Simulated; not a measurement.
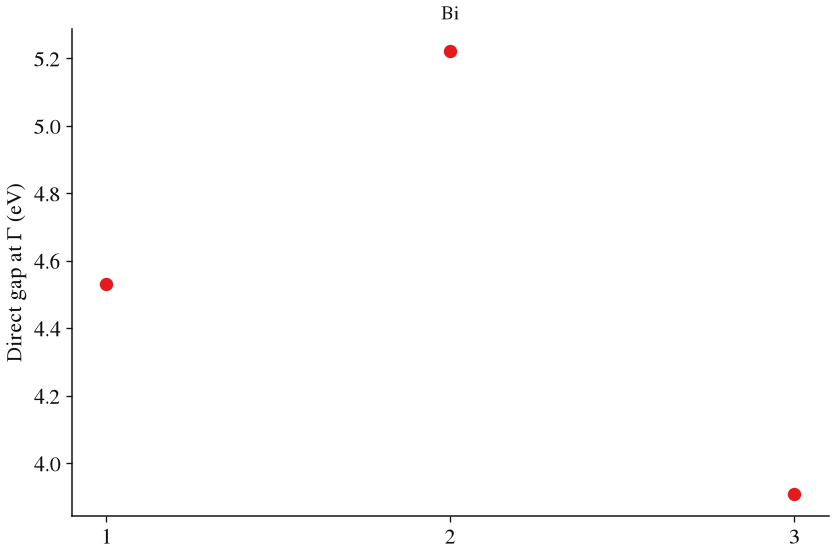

Direct gap at Γ, by several methods on one cell of Bi, space group R-3m (No. 166), 2 atoms in the primitive cell, volume scaled by a factor 0.94; a = 4.442 Å, c = 11.573 Å (hexagonal axes). All runs are without spin-orbit coupling and carry no moments. The cell is at 6 GPa in PBE. The smallest gap is indirect or lies off these points.

Which column is which method? They are HSE06, PBE0 and PBE.

1 is HSE06; 2 is PBE0; 3 is PBE.

| method | program | Γ (eV) |
| --- | --- | --- |
| PBE | unnamed code | 3.91 |
| HSE06 | unnamed code | 4.53 |
| PBE0 | unnamed code | 5.22 |

Settings. PBE: built-in PAW, 7×7×7 k mesh, 420 eV cutoff, Fermi-Dirac smearing of 0.05 eV. HSE06: built-in PAW, 4×4×4 k mesh, 420 eV cutoff, Fermi-Dirac smearing of 0.05 eV. PBE0: built-in PAW, 4×4×4 k mesh, 420 eV cutoff, Fermi-Dirac smearing of 0.05 eV.

These are three of the 8 methods that were run on this cell. Spin-orbit coupling is left out, which matters for Bi and can close so small a gap. HSE06 and PBE0: the k mesh is coarse, so the values aren't converged, least of all with exact exchange. HSE06 and PBE0: the PAW data sets were made with another functional. Over all k points computed the smallest gap is 0.30 eV in PBE, 0.11 eV in HSE06 and 0.66 eV in PBE0, and such a mesh can miss a smaller one.

Wall time of the runs with 2 atoms in the input: PBE single point, 2.9 s on one thread of Intel Xeon at 2.3 GHz; PBE0 single point, 11 s on one NVIDIA H100 GPU, with 2 threads of AMD EPYC 7R13 (Zen 3); HSE06 single point, 17 s on one NVIDIA H100 GPU, with 2 threads of AMD EPYC 7R13 (Zen 3). The times give a sense of scale, and aren't a controlled comparison. The hosts were shared with other jobs. The program was a development build.
